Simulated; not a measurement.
Cell and atoms:

```
Ti C
1.0
     3.01445    0.00000    0.00000
    -1.50723    2.61059    0.00000
     0.00000    0.00000    7.72121
Ti C
3 3
Cartesian
  0.0000 0.0000 0.0000
  1.5072 0.8702 2.5737
  0.0000 1.7404 5.1475
  1.5072 0.8702 6.4343
  0.0000 1.7404 1.2869
  1.5072 2.6106 3.8606
```

Question: Give a crystallographic description of this input.

Answer: The solid is TiC. Space group: R-3m (No. 166). Lattice: rhombohedral (trigonal R). Cell content 3 Ti, 3 C; Z = 3. Around each Ti lie six C in an octahedral arrangement at 2.16 Å. C bonds to six Ti in an octahedral arrangement at 2.16 Å. Some metal-metal contacts may not be counted. The bonds build a three-dimensional framework.

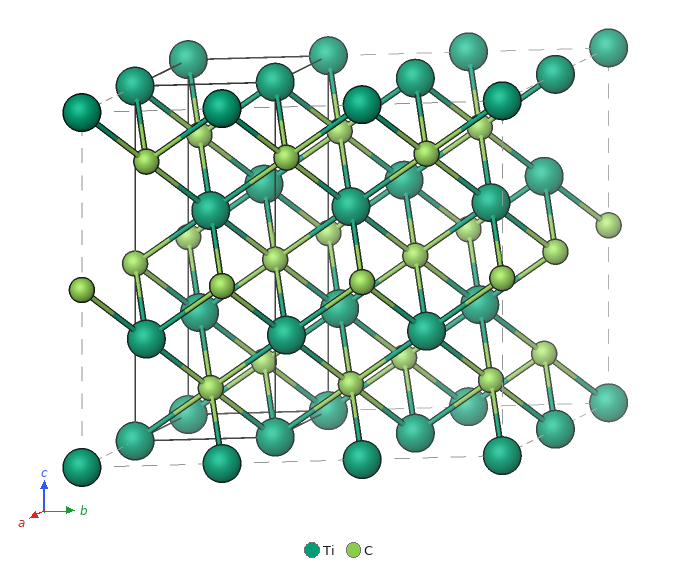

The image is a ball-and-stick drawing of a crystal, viewed slightly off an axis. The drawing covers 2×3×1 cells, and the solid lines enclose one conventional unit cell. Colours: titanium teal, carbon green.

The structure was taken from a structure as deposited in the Crystallography Open Database. The cell was then strained or its atoms displaced on purpose. It was run through an electronic-structure code as a DFT input.

The run behind this (2 atoms in its input) needed 30 s (wall time) on one thread of Arm Neoverse V2, with a peak memory of 0.73 GiB. The command was `dft run input.yaml --threads 1 --pin off --max-ram 3072MiB --backend cpu --events-out ev --progress --plain --runs-dir out`. The host was shared, and the program was a development build.
